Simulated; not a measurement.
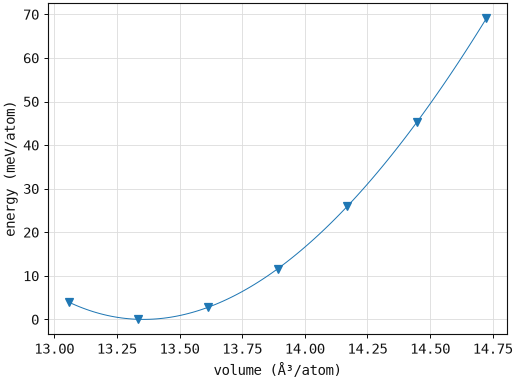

**Figure.** Energy against volume for V, space group Im-3m (No. 229).

A third-order Birch–Murnaghan fit gives V0 = 13.36 Å³/atom, B0 = 184 GPa and B′ = 3.8. The energy is 3.95 meV/atom at volume 13.06 Å³/atom and 69.11 meV/atom at 14.72 Å³/atom; the lowest computed point is at volume 13.34 Å³/atom (0.04 meV/atom), in a single well.

Method: plane-wave DFT, collinear spins; energies at scaled volumes of the given cell, shape and fractions fixed, counted from the fit's minimum, third-order Birch-Murnaghan fit. Level: r2SCAN, collinear spin.

```json
{"setting": "k mesh", "value": "12×12×12"}
{"setting": "occupations", "value": "Fermi–Dirac"}
{"setting": "smearing width", "value": "0.05 eV"}
{"setting": "potentials", "value": "built-in PAW"}
{"setting": "wave cutoff", "value": "500 eV"}
{"setting": "density cutoff", "value": "2000 eV"}
```

Cell as given: a = 2.623 Å, b = 2.623 Å, c = 2.623 Å, α = 109.47°, β = 109.47°, γ = 109.47°; 1 atom.

Limits of the calculation: state may lie high.

Cost: a run of the r2SCAN equation of state behind this took 42 s on one thread of Intel Xeon at 2.3 GHz. The host was shared, so the time is rough. The program was a development build.
